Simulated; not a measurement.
MoSe2

Input

```
crystal:
  lattice:
    - [3.3222601882, 0.0, 0.0]
    - [-1.6611300941, 2.877161721, 0.0]
    - [0.0, 0.0, 13.54295655]
  atoms:
    - { symbol: Mo, position: [0.66666667, 0.33333333, 0.75] }
    - { symbol: Mo, position: [0.33333333, 0.66666667, 0.25] }
    - { symbol: Se, position: [0.33333333, 0.66666667, 0.87222232] }
    - { symbol: Se, position: [0.66666667, 0.33333333, 0.37222232] }
    - { symbol: Se, position: [0.33333333, 0.66666667, 0.62777768] }
    - { symbol: Se, position: [0.66666667, 0.33333333, 0.12777768] }
basis:
  ecutwfc: 420
kpoints:
  mp_grid: { grid: [9, 9, 2] }
hamiltonian:
  xc: pbe
  dispersion: d3bj
scf:
  occupations: { method: gaussian, width: 0.02 }
output:
  forces: true
  stress: true
  eigenvalues: true
  write_density: true
  write_potential: true
  elf: true
  volumetric_format: npy
relax:
  adjacent_minimum: "off"
  f_tol: 0.005
  max_steps: 80
  cell: { stress_tol: 0.05 }
```

Command:

```sh
dft run input.yaml --threads 4 --pin off --max-ram 10240MiB --backend cpu --events-out ev --progress --plain --runs-dir out
```

Below, planes, directions and counts refer to the conventional cell (a = 3.28 Å, b = 3.28 Å, c = 12.73 Å, α = 90.00°, β = 90.00°, γ = 120.00°).

The fields are those of the relaxed geometry.

Space group P6₃/mmc; a cell that goes back to a database of computed crystals (as listed there, or changed since), not necessarily the ambient phase; computed without spin polarisation.

These are results of DFT PBE+D3(BJ), scalar-relativistic, plane waves, PAW, not measurements.

In a PAW calculation such maps are meaningful between the atoms, not at the nuclei.

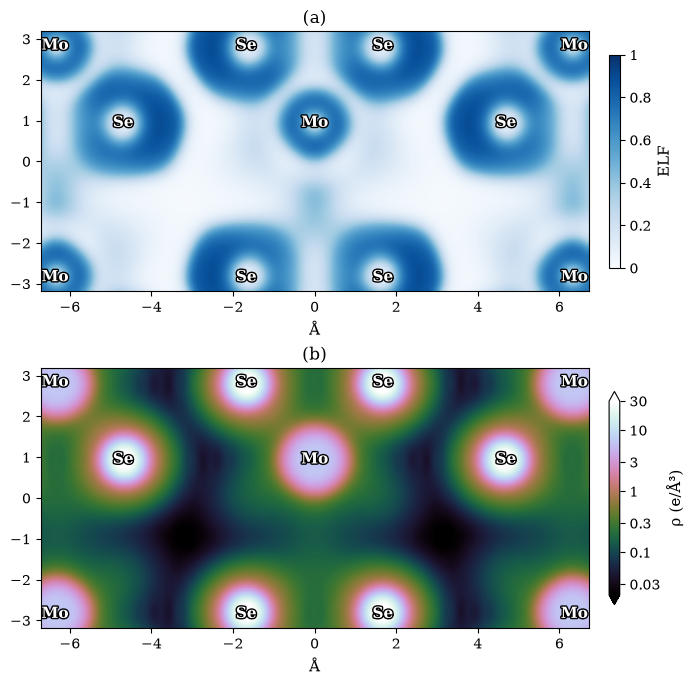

Figure 1. (a) electron localisation function; (b) valence charge density (pseudo) on the (110) plane of the conventional cell.

Read the bonding off the picture.

- The plane passes through Mo and Se nuclei.
- Mo–Se (2.53 Å): the density is about 0.53 e/Å³ at the midpoint; the ELF is about 0.50 at the midpoint.
- Between the atoms the lowest density in this plane is 0.02 e/Å³.
- The features right at Mo lie inside the PAW spheres, where the map follows smoothed inner orbitals and isn't to be read closely.

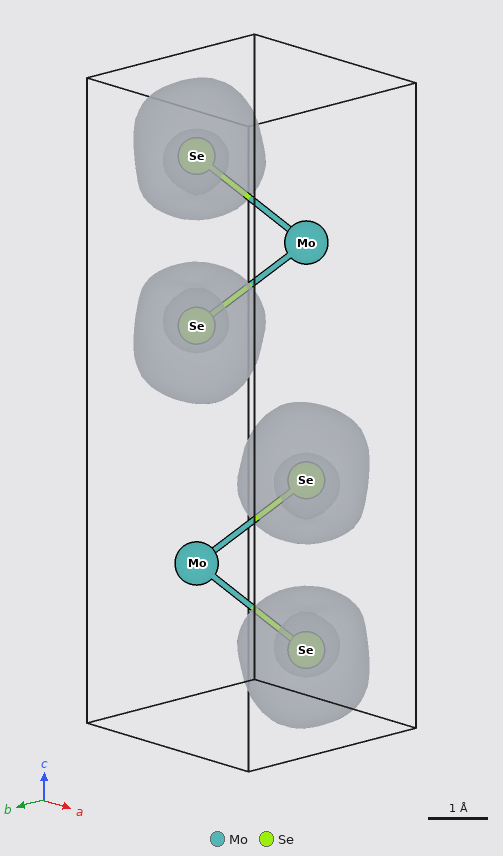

Figure 2. Isosurface of the electron localisation function at 0.65 (grey), seen at an oblique angle. Only the valence region is drawn (cores and ρ < 0.01 e/Å³ removed). Sticks mark near contacts.

Where are the electrons localised?

The surface consists of four regions wrapped around Se (the valence shell of each), counted in one cell of 6 atoms. Regions shared between cells count once.

Does the calculation make it a metal, or give it a gap?

It is gapped, with a Kohn–Sham gap of 0.85 eV on the k-point mesh, an upper bound to the gap of this method.
